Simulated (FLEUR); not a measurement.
System: Ti₂C (space group R-3m).

Calculation (FLEUR MaX-R8.1 (later development tree)): all-electron LAPW DFT, no spin polarisation; energies at scaled volumes of the given cell, shape and fractions fixed, counted from the fit's minimum, third-order Birch-Murnaghan fit. All runs: no spin polarisation.

- k mesh: 10×10×10
- occupations: Fermi–Dirac
- smearing width: 0.05 eV
- potentials: all electron

Predict the energy against volume, with one curve for each functional. The cases: PBEsol; LDA.

The fitted equilibrium volumes, smallest first, are LDA 12.556, PBEsol 12.869 Å³/atom. The fitted bulk moduli, smallest first, are PBEsol 196.1, LDA 207.5 GPa.

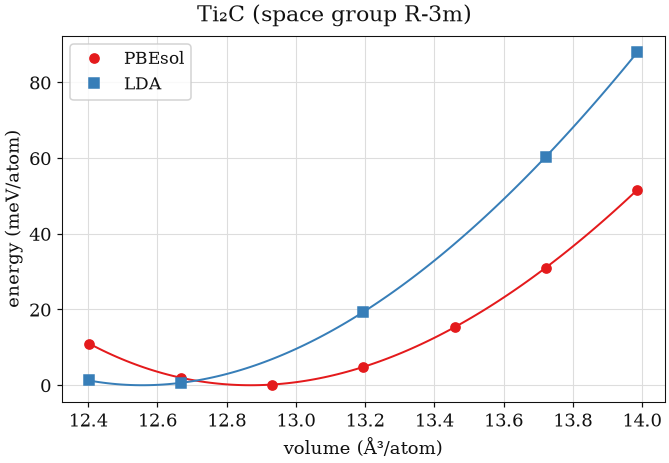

Keep in mind: the atomic fractions, and in a volume scan the shape, are frozen while scaling, which makes layered, chain and framework solids too stiff.
